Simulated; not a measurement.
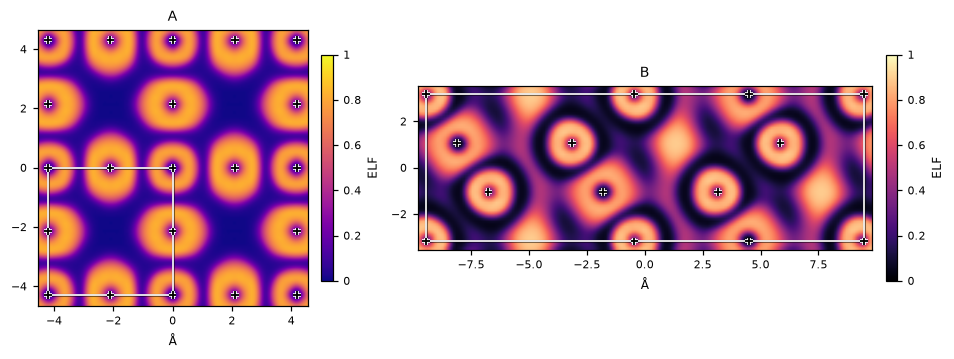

The ELF of 2 systems, each on a plane through atoms (crosses mark nuclei in the plane).

These are results of an electronic-structure code, DFT r2SCAN, scalar-relativistic, plane waves, PAW, not measurements.

System 1: Y$_{2}$C, the (110) plane of the conventional cell. Space group R-3m; changed on purpose from its base cell (volume × 1.06, shape and atoms relaxed); computed pressure about −3 GPa in this cell.

```
Y C
1.0
     3.67306    0.00000    0.00000
    -1.83653    3.18096    0.00000
     0.00000    0.00000   18.91325
Y C
6 3
Direct
  0.00000 0.00000 0.26194
  0.66667 0.33333 0.59527
  0.33333 0.66667 0.92861
  0.66667 0.33333 0.07139
  0.33333 0.66667 0.40473
  0.00000 0.00000 0.73806
  0.00000 0.00000 0.00000
  0.66667 0.33333 0.33333
  0.33333 0.66667 0.66667
```

System 2: NbO, the (100) plane of the conventional cell. Space group P4/mmm; a structure from a database of computed crystals, not necessarily the ambient phase; changed on purpose from its base cell (uniaxial strain along a, b, c and atoms relaxed: +2.0 %); computed pressure about −3 GPa in this cell; computed without spin polarisation.

```xyz
6
Lattice="0.0000 4.2037 0.0000 0.0000 0.0000 4.2037 4.3017 0.0000 0.0000" Properties=species:S:1:pos:R:3 pbc="T T T"
Nb    2.1508    0.0000    2.1018
Nb    2.1508    2.1018    0.0000
Nb    0.0000    2.1018    2.1018
O     0.0000    2.1018    0.0000
O     0.0000    0.0000    2.1018
O     2.1508    0.0000    0.0000
```

**Match each panel to its system.**

Panel A is system 2, NbO: the plane holds Nb and O. Nb–O (2.10 Å): the ELF peaks at about 0.80 in the valence shell of O, 0.6 Å from its nucleus, and drops to about 0.10 between the two atoms: no shared electron pair shows on this line. Panel B is system 1, Y$_{2}$C: the plane holds Y and C. Y–C (2.51 Å): the ELF peaks at about 0.80 in the valence shell of C, 0.7 Å from its nucleus, and is about 0.20 at the midpoint: no localised pair shows between them.

Wall time of the runs: r2SCAN cell relaxation (6 atoms), 41 s on one thread of Intel Xeon 6975P-C (Granite Rapids); r2SCAN fixed-volume relaxation (3 atoms), 3.8 min on one thread of Intel Xeon Platinum 8259CL (Skylake/Cascade Lake). Launch command: `dft run input.yaml --threads 1 --pin off --max-ram 2560MiB --backend cpu --events-out ev --progress --plain --runs-dir out`. The times give a sense of scale, and aren't a controlled comparison. The hosts were shared, so the times are rough. The program was a development build.
